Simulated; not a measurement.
Band-structure calculation of TaN

- system: TaN (P-6m2, 2 atoms in the cell)
- method: DFT PBE, scalar-relativistic, plane waves, PAW, no spin polarisation

The structure derives from an entry of the Crystallography Open Database. Figures and captions count atoms from 1; the log counts them from 0 in places.

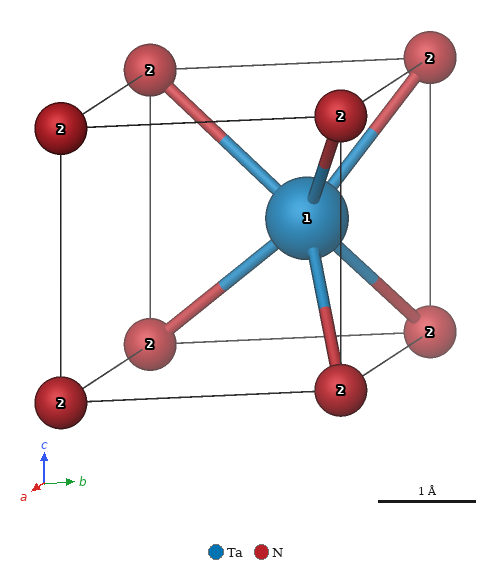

Figure 1. The structure as given in the input (ball-and-stick view of the cell of the calculation, seen slightly off an axis; atoms are numbered from 1 in the order of the input).

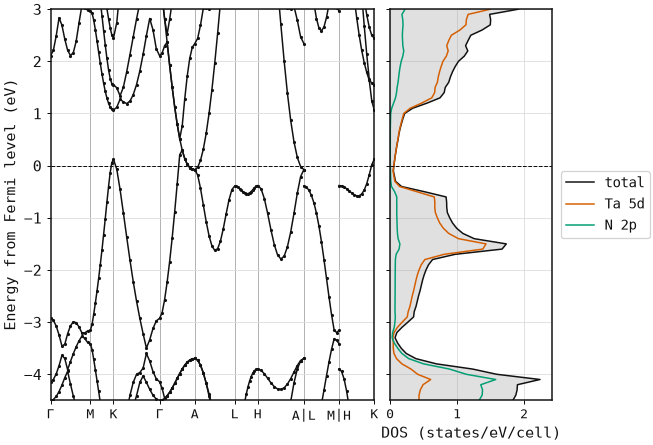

Figure 2. Band structure along Γ–M–K–Γ–A–L–H–A|L–M|H–K and density of states (projected on Löwdin-orthogonalised atomic shells), with energies from the Fermi level. Bands cross the Fermi level: a metal at this level of theory.

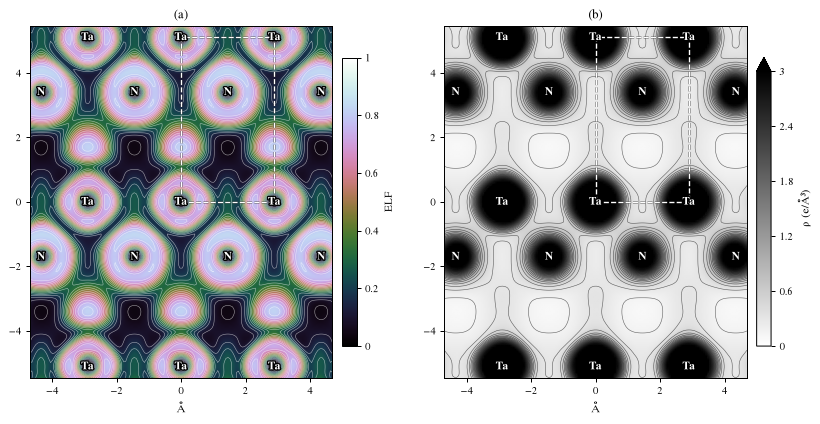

Figure 3. (a) electron localisation function; (b) valence electron density on the (110) plane of the conventional cell. The plane passes through Ta and N nuclei. Ta–N (2.24 Å): ρ at the midpoint is about 0.53 e/Å³; the ELF is about 0.20 at the midpoint; no shared pair; the contact is polar. Ta–Ta (2.90 Å): ρ at the midpoint is about 0.28 e/Å³; the ELF is about 0.25 at the midpoint (no shared electron pair). Away from the nuclei the density in this plane falls to 0.09 e/Å³ at its lowest. The strong features right at Ta lie inside the PAW spheres (semicore, d or f shells) and say nothing about bonding. The fields are those of the smooth PAW valence density.

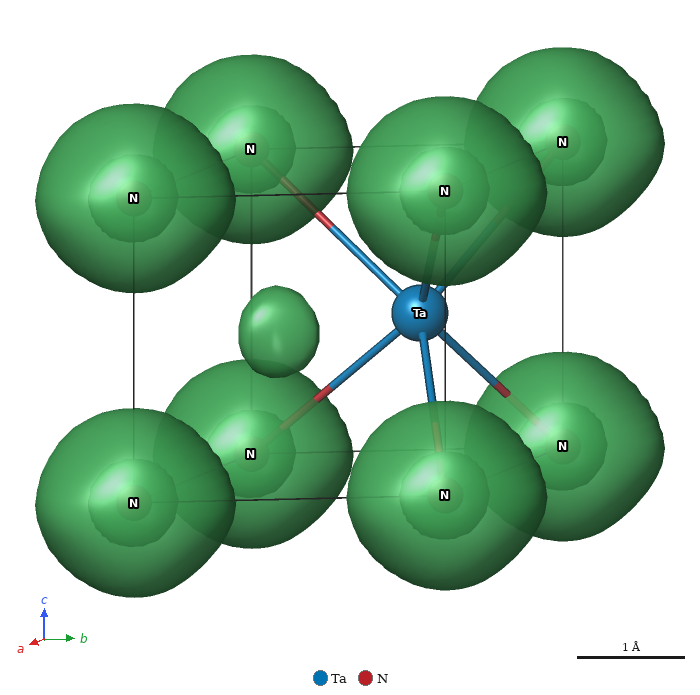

Figure 4. Isosurface of the electron localisation function at 0.65 (green), seen slightly off an axis. Only the valence region is drawn (cores and ρ < 0.01 e/Å³ removed). Sticks mark near contacts. The outline is the cell set on symmetry axes. Values along some short contacts: Ta–N (2.24 Å): the ELF is about 0.20 at the midpoint (no shared pair; the contact is polar). Ta–Ta (2.90 Å): the ELF is about 0.25 at the midpoint; no localised pair between them.

The input that produced these results follows, with the program's output.

Input
```yaml
crystal:
  lattice:
    - [2.9501846714, 0.0, 0.0]
    - [-1.4750923357, 2.5549348713, 0.0]
    - [0.0, 0.0, 2.8977715837]
  atoms:
    - { symbol: Ta, position: [0.3333333333, 0.6666666667, 0.5] }
    - { symbol: "N", position: [0.0, 0.0, 0.0] }
basis:
  ecutwfc: 420
kpoints:
  mp_grid: { grid: [18, 18, 14] }
  band_path:
    path:
      - [[0.0, 0.0, 0.0], [0.5, 0.0, 0.0], [0.33333333, 0.33333333, 0.0], [0.0, 0.0, 0.0], [0.0, 0.0, 0.5], [0.5, 0.0, 0.5], [0.33333333, 0.33333333, 0.5], [0.0, 0.0, 0.5]]
      - [[0.5, 0.0, 0.5], [0.5, 0.0, 0.0]]
      - [[0.33333333, 0.33333333, 0.5], [0.33333333, 0.33333333, 0.0]]
    npoints: 14
hamiltonian:
  xc: pbe
scf:
  occupations: { method: gaussian, width: 0.1 }
  n_extra_bands: 6
output:
  forces: true
  stress: true
  eigenvalues: true
  populations: true
  dos: { projected: true, de: 0.02, nscf_kmesh: { grid: [27, 27, 21] } }
  bader: true
  write_density: true
  write_potential: true
  elf: true
  volumetric_format: npy
```

Launch command:
```bash
dft run input.yaml --threads 1 --pin off --max-ram 2560MiB --backend cpu --events-out ev --progress --plain --runs-dir out
```

Output
```
scf.n_extra_bands = 6 over 9 filled bands (N_el = 18.0): the run solves 15 bands
Engine: dft, aarch64-unknown-linux-gnu
Pseudopotentials: kind: paw
Pseudopotential: Ta, paw, valence charge 13, recommended cutoff 420 eV (normal), Ta.paw
Pseudopotential: N, paw, valence charge 5, recommended cutoff 420 eV (normal), N.paw
Functional definition: PBE
  parameter kappa = 0.804
  parameter beta = 0.06672455060314922
  exchange = pbe_x(kappa = kappa, mu = beta*pi^2/3)
  correlation = pbe_c(beta = beta)
Crystal: 2 atoms, lattice volume = 21.842 Å³
Basis set: ecut = 420 eV, 405 PW (Γ), exchange–correlation on 40×40×40 points (8 copies of the dense FFT grid, shifted against one another)
Bands: 15, of which v1, the nominal top of the filled ones, is band 9 counted from 1 (8 counted from 0)
Symmetry: 12 space group operations
Space group: P-6m2 (ITA 187), of the structure as read, at distance tolerance 2.8e-5 Å
k-points: 296 of 4536 (time reversal used)
Non-local potential: Ta, projectors of the file, l = 0: 3, l = 1: 2, l = 2: 2, l = 3: 1
Non-local potential: N, projectors of the file, l = 0: 2, l = 1: 2, l = 2: 1
PAW form: soft (Blöchl's): semilocal exchange-correlation on the pseudo side does not see the compensation charge
PAW one-centre angular grid: Ta, 590 points (default); XC on 64 Gauss nodes
PAW one-centre angular grid: N, 110 points (default); XC on 64 Gauss nodes
Initial density: superposition of atomic densities (neutral atoms: chi_scale 0, normalization atom), corrected by the library's trained network
Initial wavefunctions: pseudopotential atomic-orbital guess
Functional: x = pbe(κ = 0.804, μ = 0.2195149727645171), c = pbe(β = 0.06672455060314922)
SCF iter   1: F=—  HF=-10318.528553 eV  |F-HF|=—  |Δ(HF+E_count)|=         —  Δρ=7.83e-3  dr2=5.77e-3  ethr=1.77e-3  ⟨swp⟩=5.5  Hψ=23980  notcnv=0
preconditioner: auto → none  [metal: Δε(μ)=0.066 eV  Ē_g=13.040 eV  σ=0.100 eV  W_gap=0.36  n_scr=8 (ndim 8)  ℏωp=25.1 eV  f_vac=0.000  D(μ)=0.05/eV (n_scr^D=0)  sad-step TF]
SCF iter   2: F=—  HF=-10318.529065 eV  |F-HF|=—  |Δ(HF+E_count)|=   5.12e-4  Δρ=4.73e-3  dr2=2.63e-3  ethr=3.21e-5  ⟨swp⟩=1.0  Hψ=6821  notcnv=0
SCF iter   3: F=—  HF=-10318.529455 eV  |F-HF|=—  |Δ(HF+E_count)|=   3.90e-4  Δρ=6.11e-4  dr2=5.67e-5  ethr=1.46e-5  ⟨swp⟩=2.1  Hψ=5560  notcnv=0
SCF iter   4: F=—  HF=-10318.529461 eV  |F-HF|=—  |Δ(HF+E_count)|=   5.52e-6  Δρ=1.42e-4  dr2=3.10e-6  ethr=3.15e-7  ⟨swp⟩=2.4  Hψ=5369  notcnv=0
iter 5 did not close the SCF: its close was put off for the readings that it lacked (scf_convergence_deferred on its scf_iter line)
SCF iter   5: F=-10318.529460 eV  HF=-10318.529460 eV  |F-HF|=3.69e-8  |Δ(HF+E_count)|=   1.25e-6  Δρ=2.08e-5  dr2=5.76e-8  ethr=1.72e-8  ⟨swp⟩=2.0  Hψ=6245  notcnv=0
SCF iter   6: F=-10318.529460 eV  HF=-10318.529460 eV  |F-HF|=4.62e-10  |Δ(HF+E_count)|=   6.34e-9  Δρ=2.73e-6  dr2=5.03e-10  ethr=3.20e-10  ⟨swp⟩=9.2  Hψ=27231  notcnv=0
SCF 1 converged in 6 iterations: F = -10318.529460 eV  dr2 = 5.03e-10
  greatest PAW one-centre occupation: 0.999 electrons in one spin orbital (limit 2), on the Ta atom at site 0 (counted from 0), in its partial waves of l = 0
NSCF: frozen V_eff on 129 k-points
NSCF: frozen V_eff on 825 k-points
SCF converged after 6 iterations
Free energy (F): -10318.529460 eV
Harris-Foulkes:  -10318.529460 eV  (|F-HF|=4.62e-10)
Internal energy: -10318.529206 eV  (E = F + TS)
E sigma→0 (E₀):  -10318.529333 eV
Entropy (-TS):   -0.000254 eV (-0.127 meV/atom)
Fermi energy:    19.945225 eV
--- Per-component energies (eV) ---
  E_band       = -57.079902
  E_kinetic    = 498.773396
  E_local      = -611.970880  (includes V_loc(G=0)·N_el)
  E_nonlocal   = 59.576435
  E_hartree    = 205.646130
  E_xc         = -279.824400
  E_vxc        = -282.203760  (∫ρ·V_xc dr)
  E_paw        = -8524.118221  (= ΣΔE_a)
  E_vpaw       = -132.547592  (= ΣTr[D̂ρ^β])
  E_aug_tail   = 0.000210  (compensation charges beyond the density's cutoff)
  E_ewald      = -1666.611876
  E_smearing   = -0.000254  (= −TS)
  E_closure    = -0.000000  (closes the sum)
  Σ components = -10318.529460   (vs F -10318.529460, Δ=0.00e0)
--- Forces (eV/Å), atoms counted from 1 ---
  atom   1  Ta     0.00000000     0.00000000     0.00000000
  atom   2  N      0.00000000     0.00000000     0.00000000
  max |Σ_I F_I| component: 5.92e-16 eV/Å
--- Stress (GPa, compression-positive) ---
        0.000415       0.000000      -0.000000
        0.000000       0.000415      -0.000000
       -0.000000      -0.000000       0.000736
  P = ⅓ Tr σ = 0.0005 GPa (0.005 kbar)
--- Band table (eV; the first three rows and the last of 296) ---
  k-point 0: bands = ["-48.5367", "-14.8860", "-14.6288", "-14.6288", "2.2863", "15.4415", "15.4415", "15.8019", "17.0188", "22.0522", "23.4561", "23.4561", "23.8849", "23.8849", "32.7953"]
  k-point 1: bands = ["-48.5344", "-14.9328", "-14.6251", "-14.6251", "2.3886", "15.3728", "15.4830", "15.4830", "17.3766", "22.2446", "22.7585", "22.7585", "24.4009", "24.4009", "33.0101"]
  k-point 2: bands = ["-48.5278", "-15.0616", "-14.6145", "-14.6145", "2.6818", "14.5101", "15.6004", "15.6004", "18.1062", "21.8690", "21.8690", "22.7507", "24.7430", "24.7430", "33.5807"]
  k-point 295: bands = ["-48.4106", "-15.4826", "-15.2181", "-15.1540", "4.2875", "11.8489", "13.4402", "16.0485", "19.5640", "24.2957", "24.8956", "26.5315", "27.3745", "29.1157", "31.4043"]
--- Löwdin populations: 2 sites ---
  site symbol       q [e]
     0     Ta     12.2220
     1      N      5.6894
  spilling = 0.004927 (of n_electrons = 18.000000)
--- Bader charges: 2 sites ---
  site symbol  charge [e]  shift [e]
     0     Ta      1.5990     0.0021
     1      N     -1.5990     0.0021
  estimated error of the sums over rays = 4.1e-4 e
```

File bader_charges.tsv
```
# site	symbol	x_ang	y_ang	z_ang	partial_charge_e	electrons	volume_ang3	relative_density_drop	shared_charge_e	partial_wave_shift_e
# quadrature_error_electrons = 4.1e-4
0	Ta	0.0000	1.7033	1.4489	1.59903	71.40097	11.87	-	1.59903	0.00208
1	N	0.0000	0.0000	0.0000	-1.59903	8.59903	9.97	-	-1.59903	0.00208
```

Key numbers

- outcome: converged
- space group (tolerance 0.01 Å): P-6m2 (187)
- electrons treated: 18
- free energy: −10318.5295 eV
- Fermi energy: 19.945 eV
- gap on the k-point mesh: none (metallic)
- pressure: 0.00 GPa
- largest force (length of the vector): under 0.001 eV/Å
- hardware: 1 thread of an Arm (aarch64) CPU, shared host
- wall time: 52 s
- peak memory: 0.41 GiB

Spin–orbit coupling is left out, which matters for Ta.
